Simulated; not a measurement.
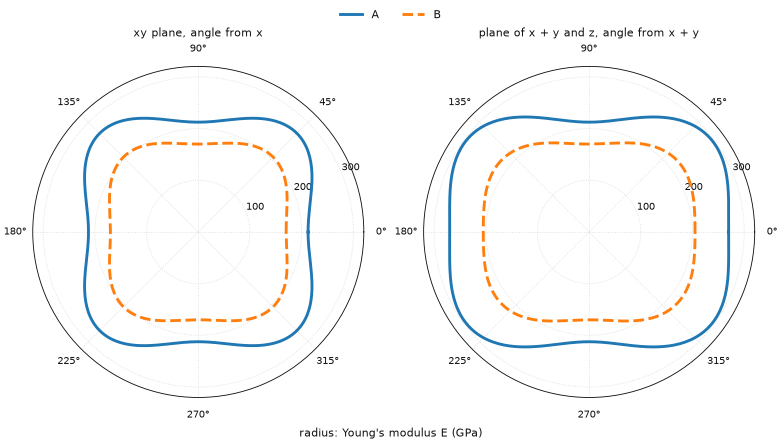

The figure compares two calculations of the directional Young's modulus. The first is for TiAl₃, space group Pm-3m (No. 221).

Starting cell:
```xyz
4
Lattice="3.8103 0.0000 0.0000 0.0000 3.8103 0.0000 0.0000 0.0000 3.8103" Properties=species:S:1:pos:R:3 pbc="T T T"
Ti    0.0000    0.0000    0.0000
Al    1.9051    1.9051    0.0000
Al    1.9051    0.0000    1.9051
Al    0.0000    1.9051    1.9051
```

Method: elastic stress-strain coefficients at zero temperature from small strains of the given cell, Voigt order xx yy zz yz xz xy, Cartesian axes of the cell vectors; plane waves with PAW datasets, Γ-centred k mesh. Level: PBEsol, no spin polarisation.

- wave cutoff: 420 eV
- k mesh: 12×12×12
- occupations: Fermi–Dirac
- smearing width: 0.15 eV
- ions: relaxed
- strain amplitude: 0.005

In the second, the cell is expanded by 8.7 % in volume, to 15.03 Å³/atom.

Which of A and B is the second calculation, and what did the change do?

Answer. B. The bulk modulus falls from 167.8 to 122.9 GPa (−27 %), the shear modulus falls from 104.8 to 80.7 GPa (−23 %), the least Young's modulus over all directions falls from 212.4 to 170.0 GPa (−20 %) and the largest falls from 296.6 to 219.9 GPa (−26 %). The shift of the bulk modulus amounts to a pressure derivative K′ = −d ln K/d ln V of 3.75.

For both, limits of the calculation: metal sensitive to the k mesh.

Timing: of two timed runs behind this (PBEsol elastic-constant; inputs of 4 atoms), the shorter took 1.9 min of wall time and the longer 2.3 min, on one thread of AMD EPYC 7571. Launch command: `dft run input.yaml --threads 1 --pin off --max-ram 3072MiB --backend cpu --events-out ev --progress --plain --runs-dir out`. The hosts were shared with other jobs. The program was a development build.
